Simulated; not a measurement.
Geometry relaxation of SnS (part 2 of 2)

Continued. System: SnS (slab, 16 atoms in the cell). Method: DFT PBE, scalar-relativistic, plane waves, PAW, no spin polarisation; cutoff 420 eV, 7×6×1 k-mesh, Gaussian smearing of 0.05 eV. The structure derives from a Materials Project entry. It belongs to a series of runs on one base structure; here: (1 0 0) slab, atoms relaxed.

Geometry of the input (Å; fractional positions):
```
4.0223  0.0000  0.0000
0.0000  4.4566  0.0000
0.0000  0.0000  35.1126
Sn 0.7500  0.6305  0.2136
S  0.2500  0.0226  0.2229
S  0.7500  0.5226  0.2880
Sn 0.2500  0.1305  0.2974
Sn 0.7500  0.8695  0.3766
S  0.2500  0.4774  0.3859
S  0.7500  0.9774  0.4510
Sn 0.2500  0.3695  0.4604
Sn 0.7500  0.6305  0.5396
S  0.2500  0.0226  0.5490
S  0.7500  0.5226  0.6141
Sn 0.2500  0.1305  0.6234
Sn 0.7500  0.8695  0.7026
S  0.2500  0.4774  0.7120
S  0.7500  0.9774  0.7771
Sn 0.2500  0.3695  0.7864
```

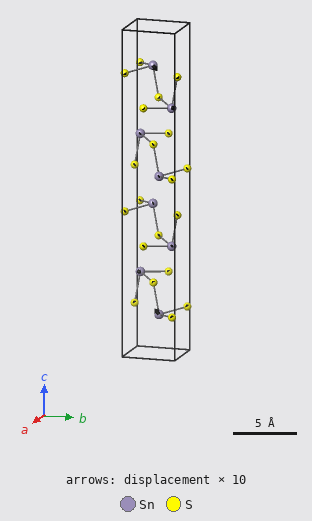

Fig. 1: The starting structure with the displacements as black arrows, magnified 10 times (ball-and-stick view of the cell of the calculation, with the vacuum cut short, with bonded neighbours outside it, seen slightly off an axis). After 3 geometry steps the energy has fallen by 10.7 meV per cell of the calculation. Largest force component: 0.18 eV/Å at the start, 0.016 eV/Å at the end. The largest moves, 0.061 Å, are those of Sn1 and Sn16. By element the largest moves are Sn 0.061 Å, S 0.019 Å. The cell stays as it was. Among the contacts that change: S14–Sn16 2.658 → 2.617 Å, S2–Sn4 2.658 → 2.631 Å, S15–Sn16 2.684 → 2.699 Å. (Atoms are counted from 1 in the order of the input.)

```
SCF converged after 9 iterations
Free energy (F): -55417.314522 eV
Harris-Foulkes:  -55417.314522 eV  (|F-HF|=2.76e-10)
Internal energy: -55417.314522 eV  (E = F + TS)
E sigma→0 (E₀):  -55417.314522 eV
Fermi energy:    3.824729 eV
Dipole field:    D = 0.000047 V/Å  (p = 0.000163 e·Å, saw-weighted, corrected)
Work function:   Φ+ = 3.9537 eV   Φ− = 3.9553 eV
Levels:          The Fermi level and band energies are counted from a zero that moves with the ramp; work functions are not
--- Per-component energies (eV) ---
  E_band       = -1582.680874
  E_kinetic    = 2328.860313
  E_local      = -103987.186536  (includes V_loc(G=0)·N_el)
  E_nonlocal   = -33.324451
  E_hartree    = 52210.379274
  E_xc         = -3838.297723
  E_vxc        = -1465.790031  (∫ρ·V_xc dr)
  E_paw        = -37871.063750  (= ΣΔE_a)
  E_vpaw       = -2846.003260  (= ΣTr[D̂ρ^β])
  E_aug_tail   = 0.000010  (compensation charges beyond the density's cutoff)
  E_efield     = 0.000000  (sawtooth field / dipole correction)
  E_vefield    = -0.000000  (∫n·V_field dr)
  E_ewald      = 35773.318343
  E_smearing   = -0.000000  (= −TS)
  E_closure    = -0.000000  (closes the sum)
  Σ components = -55417.314522   (vs F -55417.314522, Δ=0.00e0)
--- Forces (eV/Å), atoms counted from 1 ---
  atom   1  Sn     0.00000000    -0.00491447     0.00457820
  atom   2  S      0.00000000    -0.00241274    -0.01541042
  atom   3  S      0.00000000     0.00003100    -0.00372768
  atom   4  Sn     0.00000000     0.00504811     0.01546790
  atom   5  Sn     0.00000000    -0.00374888     0.00068087
  atom   6  S      0.00000000     0.00194630    -0.00169130
  atom   7  S      0.00000000     0.00012808    -0.00272776
  atom   8  Sn     0.00000000    -0.00016511    -0.00461834
  atom   9  Sn     0.00000000     0.00051970     0.00416365
  atom  10  S      0.00000000    -0.00016126     0.00316948
  atom  11  S      0.00000000    -0.00194069     0.00214681
  atom  12  Sn     0.00000000     0.00339445    -0.00113550
  atom  13  Sn     0.00000000    -0.00519178    -0.01564365
  atom  14  S      0.00000000     0.00003908     0.00378003
  atom  15  S      0.00000000     0.00242529     0.01560897
  atom  16  Sn     0.00000000     0.00500296    -0.00463871
  max |Σ_I F_I| component: 2.56e-6 eV/Å
--- Band table (eV; the first three rows and the last of 16) ---
  k-point 0: bands = ["-17.9194", "-17.9147", "-17.9071", "-17.9059", "-17.9019", "-17.8999", "-17.8950", "-17.8936", "-17.8912", "-17.8897", "-17.8881", "-17.8873", "-17.8838", "-17.8834", "-17.8781", "-17.8774", "-17.8682", "-17.8669", "-17.8665", "-17.8650", "-17.8646", "-17.8610", "-17.8608", "-17.8587", "-17.8587", "-17.8411", "-17.8404", "-17.8378", "-17.8368", "-17.8299", "-17.8284", "-17.8258", "-17.8257", "-17.8252", "-17.8220", "-17.8201", "-17.8127", "-17.8123", "-17.8051", "-17.8046", "-10.1775", "-10.1175", "-10.0349", "-9.9566", "-8.9683", "-8.8368", "-8.7228", "-8.6568", "-3.6954", "-3.5207", "-3.2415", "-2.9390", "-1.7403", "-1.4643", "-1.3804", "-1.3572", "-1.2365", "-0.9597", "-0.5110", "-0.1391", "-0.0358", "0.0919", "0.1740", "0.2108", "0.2778", "0.3653", "0.3667", "0.3808", "1.1865", "1.2841", "1.2853", "1.3339", "1.4396", "1.4579", "1.5227", "1.8668", "2.6259", "2.7496", "2.8503", "2.8719", "4.5309", "5.0919", "5.8675", "6.0850", "6.0940", "6.2273", "6.2350", "6.5048", "6.5269", "6.7443", "6.9931", "7.1232", "7.3118", "7.3142", "7.6142", "7.6273"]
  k-point 1: bands = ["-17.9180", "-17.9136", "-17.9065", "-17.9050", "-17.9018", "-17.9000", "-17.8960", "-17.8945", "-17.8927", "-17.8904", "-17.8889", "-17.8880", "-17.8834", "-17.8830", "-17.8751", "-17.8744", "-17.8686", "-17.8681", "-17.8669", "-17.8628", "-17.8624", "-17.8604", "-17.8601", "-17.8587", "-17.8584", "-17.8408", "-17.8398", "-17.8373", "-17.8364", "-17.8306", "-17.8293", "-17.8256", "-17.8253", "-17.8252", "-17.8215", "-17.8200", "-17.8133", "-17.8128", "-17.8059", "-17.8054", "-10.0641", "-10.0056", "-9.9250", "-9.8491", "-8.9770", "-8.8577", "-8.7563", "-8.6979", "-4.0082", "-3.8106", "-3.5048", "-3.1645", "-2.3595", "-2.1392", "-1.9765", "-1.8913", "-1.1549", "-0.7184", "-0.1813", "0.2362", "0.2587", "0.2824", "0.3159", "0.4157", "0.4993", "0.5928", "0.6831", "0.7923", "1.2415", "1.3774", "1.4896", "1.5450", "1.6980", "1.8097", "2.0267", "2.3316", "2.3767", "2.5745", "2.7381", "2.8176", "4.6986", "5.1998", "5.5153", "5.7692", "5.9151", "6.2370", "6.2893", "6.3226", "6.3982", "6.4249", "6.5782", "6.6646", "6.7747", "7.0845", "7.2500", "7.5074"]
  k-point 2: bands = ["-17.9142", "-17.9108", "-17.9065", "-17.9035", "-17.9015", "-17.9007", "-17.8977", "-17.8963", "-17.8957", "-17.8915", "-17.8904", "-17.8897", "-17.8831", "-17.8826", "-17.8708", "-17.8703", "-17.8682", "-17.8680", "-17.8660", "-17.8608", "-17.8596", "-17.8595", "-17.8588", "-17.8570", "-17.8566", "-17.8393", "-17.8383", "-17.8366", "-17.8355", "-17.8327", "-17.8317", "-17.8252", "-17.8248", "-17.8243", "-17.8202", "-17.8196", "-17.8147", "-17.8142", "-17.8074", "-17.8070", "-9.7598", "-9.7059", "-9.6301", "-9.5575", "-9.0701", "-8.9778", "-8.9049", "-8.8614", "-4.3919", "-4.1918", "-3.9052", "-3.4931", "-3.3599", "-3.0682", "-2.8525", "-2.6773", "-0.7364", "-0.2574", "0.3034", "0.6029", "0.6184", "0.6897", "0.7781", "0.8084", "0.8489", "1.0608", "1.2014", "1.2928", "1.3053", "1.3975", "1.4789", "1.5124", "1.9979", "2.1737", "2.4317", "2.6858", "2.7807", "2.8643", "2.9768", "3.1032", "4.6281", "4.8590", "5.1011", "5.2177", "5.3681", "5.7450", "5.8047", "5.8250", "5.8478", "6.0253", "6.0932", "6.1927", "6.2829", "6.6892", "6.7859", "6.8753"]
  k-point 15: bands = ["-17.9196", "-17.9193", "-17.9173", "-17.9159", "-17.9146", "-17.9143", "-17.8936", "-17.8931", "-17.8870", "-17.8862", "-17.8841", "-17.8828", "-17.8776", "-17.8773", "-17.8701", "-17.8692", "-17.8676", "-17.8655", "-17.8618", "-17.8615", "-17.8587", "-17.8584", "-17.8518", "-17.8507", "-17.8487", "-17.8455", "-17.8445", "-17.8436", "-17.8331", "-17.8326", "-17.8243", "-17.8239", "-17.8231", "-17.8214", "-17.8193", "-17.8186", "-17.8125", "-17.8121", "-17.8011", "-17.8006", "-8.9152", "-8.9148", "-8.8869", "-8.8302", "-8.8289", "-8.8238", "-8.7705", "-8.7699", "-3.4862", "-3.4646", "-3.4558", "-3.2352", "-3.2314", "-3.1853", "-3.1572", "-3.1473", "-1.3297", "-1.3273", "-1.1775", "-1.1146", "-0.9324", "-0.9058", "-0.7791", "-0.7687", "-0.2773", "-0.2666", "-0.1987", "-0.1058", "0.0828", "0.0829", "0.2823", "0.3034", "1.2437", "1.2705", "1.5464", "1.6480", "1.8735", "1.9174", "2.0389", "2.0397", "5.8445", "5.8784", "5.9611", "6.2191", "6.3262", "6.4847", "6.5533", "6.6398", "7.4657", "7.4893", "7.5180", "7.5296", "7.7151", "7.7477", "7.7984", "7.8098"]
--- Relaxed structure (4 steps of the walk, 4 accepted, 0 SCFs on fresh bases) ---
  F+E_penalty+E_count = -55417.31452229 eV   max|allowed force component| = 1.564e-2 eV/Å
  atoms:
    - { symbol: Sn, position: [0.7500000000000001, 0.6219027779430717, 0.21493165541909479] }
    - { symbol: S, position: [0.25, 0.02020559645019866, 0.22336742965335066] }
    - { symbol: S, position: [0.7500000000000001, 0.5204204966259387, 0.28834422706114515] }
    - { symbol: Sn, position: [0.25, 0.12296239576171815, 0.2971493959331367] }
    - { symbol: Sn, position: [0.7500000000000001, 0.8716450137377484, 0.3768921046921306] }
    - { symbol: S, position: [0.25, 0.4792908319645639, 0.38617271996402663] }
    - { symbol: S, position: [0.7500000000000001, 0.9789936510360128, 0.4512446409210898] }
    - { symbol: Sn, position: [0.25, 0.3713296361771328, 0.46054461901440397] }
    - { symbol: Sn, position: [0.7500000000000001, 0.6286386564301476, 0.5394568517621593] }
    - { symbol: S, position: [0.25, 0.020992170494459263, 0.5487546687173733] }
    - { symbol: S, position: [0.7500000000000001, 0.5207220426334406, 0.6138266285109696] }
    - { symbol: Sn, position: [0.25, 0.12838423967195287, 0.6231093675821735] }
    - { symbol: Sn, position: [0.7500000000000001, 0.8770504060677246, 0.7028507421412703] }
    - { symbol: S, position: [0.25, 0.4795823994942694, 0.7116552485618615] }
    - { symbol: S, position: [0.7500000000000001, 0.9797901484015387, 0.7766317146748571] }
    - { symbol: Sn, position: [0.25, 0.3780895371100812, 0.7850679853909562] }
```

**Trajectory as extended XYZ (Å, eV, eV/Å), 4 frames, from step=1 to step=4**
```
16
Lattice="4.0223 0.0000 0.0000 0.0000 4.4566 0.0000 0.0000 0.0000 35.1126" Properties=species:S:1:pos:R:3:forces:R:3 step=1 energy=-55417.30385
Sn    3.0167    2.8099    7.5000    0.0000  -0.0553   0.1806
S     1.0056    0.1008    7.8277    0.0000   0.0405   0.0374
S     3.0167    2.3290   10.1138    0.0000   0.0485  -0.1438
Sn    1.0056    0.5816   10.4414    0.0000  -0.0423  -0.0642
Sn    3.0167    3.8750   13.2237    0.0000   0.0031  -0.0031
S     1.0056    2.1275   13.5514    0.0000   0.0052   0.0028
S     3.0167    4.3558   15.8375    0.0000  -0.0011  -0.0006
Sn    1.0056    1.6467   16.1651    0.0000   0.0017  -0.0043
Sn    3.0167    2.8099   18.9474    0.0000  -0.0017   0.0030
S     1.0056    0.1008   19.2751    0.0000   0.0014   0.0018
S     3.0167    2.3290   21.5612    0.0000  -0.0055  -0.0016
Sn    1.0056    0.5816   21.8889    0.0000  -0.0031   0.0020
Sn    3.0167    3.8750   24.6712    0.0000   0.0424   0.0635
S     1.0056    2.1275   24.9988    0.0000  -0.0487   0.1443
S     3.0167    4.3558   27.2849    0.0000  -0.0404  -0.0369
Sn    1.0056    1.6467   27.6126    0.0000   0.0553  -0.1809
16
Lattice="4.0223 0.0000 0.0000 0.0000 4.4566 0.0000 0.0000 0.0000 35.1126" Properties=species:S:1:pos:R:3:forces:R:3 step=2 energy=-55417.30965
Sn    3.0167    2.7825    7.5708    0.0000  -0.0486  -0.1424
S     1.0056    0.0925    7.8433    0.0000   0.0289   0.0482
S     3.0167    2.3103   10.1292    0.0000   0.0449   0.0912
Sn    1.0056    0.5501   10.4388    0.0000  -0.0180  -0.0138
Sn    3.0167    3.9001   13.2096    0.0000  -0.0095   0.0371
S     1.0056    2.1535   13.5401    0.0000  -0.0111   0.0078
S     3.0167    4.3742   15.8247    0.0000  -0.0025  -0.0114
Sn    1.0056    1.6658   16.1516    0.0000   0.0023   0.0015
Sn    3.0167    2.7908   18.9608    0.0000  -0.0019   0.0006
S     1.0056    0.0823   19.2881    0.0000   0.0023   0.0094
S     3.0167    2.3031   21.5727    0.0000   0.0111  -0.0098
Sn    1.0056    0.5566   21.9028    0.0000   0.0093  -0.0354
Sn    3.0167    3.9065   24.6736    0.0000   0.0178   0.0150
S     1.0056    2.1463   24.9835    0.0000  -0.0447  -0.0922
S     3.0167    4.3640   27.2693    0.0000  -0.0289  -0.0491
Sn    1.0056    1.6741   27.5418    0.0000   0.0486   0.1430
16
Lattice="4.0223 0.0000 0.0000 0.0000 4.4566 0.0000 0.0000 0.0000 35.1126" Properties=species:S:1:pos:R:3:forces:R:3 step=3 energy=-55417.31273
Sn    3.0167    2.7810    7.5408    0.0000  -0.0189  -0.0339
S     1.0056    0.0941    7.8331    0.0000   0.0210   0.0087
S     3.0167    2.3266   10.1135    0.0000   0.0144   0.0302
Sn    1.0056    0.5624   10.4252    0.0000  -0.0261   0.0149
Sn    3.0167    3.8756   13.2503    0.0000   0.0071  -0.0105
S     1.0056    2.1288   13.5769    0.0000  -0.0010  -0.0178
S     3.0167    4.3550   15.8618    0.0000   0.0077  -0.0148
Sn    1.0056    1.6465   16.1885    0.0000  -0.0011  -0.0097
Sn    3.0167    2.8101   18.9240    0.0000   0.0011   0.0105
S     1.0056    0.1017   19.2509    0.0000  -0.0080   0.0141
S     3.0167    2.3277   21.5357    0.0000   0.0013   0.0171
Sn    1.0056    0.5809   21.8622    0.0000  -0.0071   0.0112
Sn    3.0167    3.8942   24.6873    0.0000   0.0261  -0.0144
S     1.0056    2.1299   24.9992    0.0000  -0.0143  -0.0306
S     3.0167    4.3625   27.2795    0.0000  -0.0212  -0.0091
Sn    1.0056    1.6756   27.5718    0.0000   0.0189   0.0342
16
Lattice="4.0223 0.0000 0.0000 0.0000 4.4566 0.0000 0.0000 0.0000 35.1126" Properties=species:S:1:pos:R:3:forces:R:3 step=4 energy=-55417.31452
Sn    3.0167    2.7716    7.5468    0.0000  -0.0049   0.0046
S     1.0056    0.0900    7.8430    0.0000  -0.0024  -0.0154
S     3.0167    2.3193   10.1245    0.0000   0.0000  -0.0037
Sn    1.0056    0.5480   10.4337    0.0000   0.0050   0.0155
Sn    3.0167    3.8845   13.2337    0.0000  -0.0037   0.0007
S     1.0056    2.1360   13.5595    0.0000   0.0019  -0.0017
S     3.0167    4.3630   15.8444    0.0000   0.0001  -0.0027
Sn    1.0056    1.6549   16.1709    0.0000  -0.0002  -0.0046
Sn    3.0167    2.8016   18.9417    0.0000   0.0005   0.0042
S     1.0056    0.0936   19.2682    0.0000  -0.0002   0.0032
S     3.0167    2.3206   21.5530    0.0000  -0.0019   0.0021
Sn    1.0056    0.5722   21.8790    0.0000   0.0034  -0.0011
Sn    3.0167    3.9086   24.6789    0.0000  -0.0052  -0.0156
S     1.0056    2.1373   24.9881    0.0000   0.0000   0.0038
S     3.0167    4.3665   27.2695    0.0000   0.0024   0.0156
Sn    1.0056    1.6850   27.5658    0.0000   0.0050  -0.0046
```

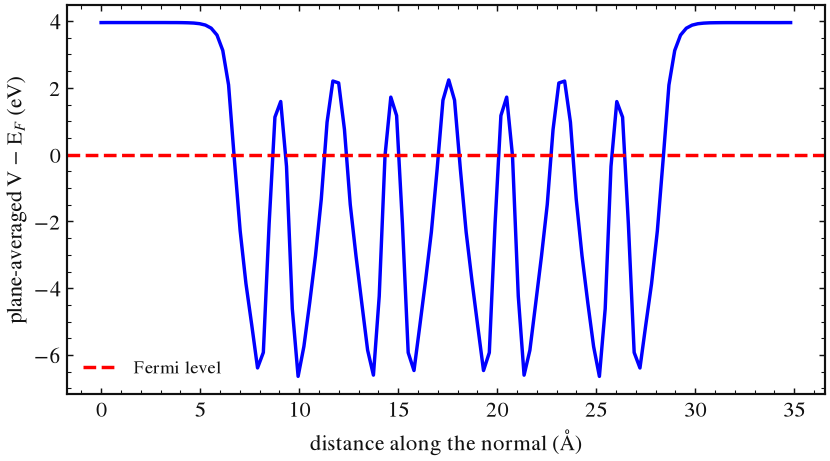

Fig. 2: Plane average of the electrostatic potential energy of an electron across the cell, from the Fermi level. The vacuum level lies 3.95 eV above the Fermi level.

**Summary**

```json
{"quantity": "outcome", "value": "converged"}
{"quantity": "electrons treated", "value": "160"}
{"quantity": "free energy", "value": "−55417.3145 eV"}
{"quantity": "vacuum level above the Fermi level, top face", "value": "3.95 eV"}
{"quantity": "vacuum level above the Fermi level, bottom face", "value": "3.96 eV"}
{"quantity": "Fermi energy", "value": "3.825 eV"}
{"quantity": "gap on the k-point mesh", "value": "1.28 eV"}
{"quantity": "final volume", "value": "629.41 Å³"}
{"quantity": "vacuum level above the Fermi level (upper face)", "value": "3.95 eV"}
{"quantity": "largest force (length of the vector) at the end", "value": "0.016 eV/Å"}
{"quantity": "wall time", "value": "2 min (CPU time 7.4 min)"}
{"quantity": "peak memory", "value": "1.9 GiB"}
```

Hardware used: 4 threads of Intel Xeon Platinum 8259CL (Skylake/Cascade Lake). The host was shared with other jobs. The program was a development build.
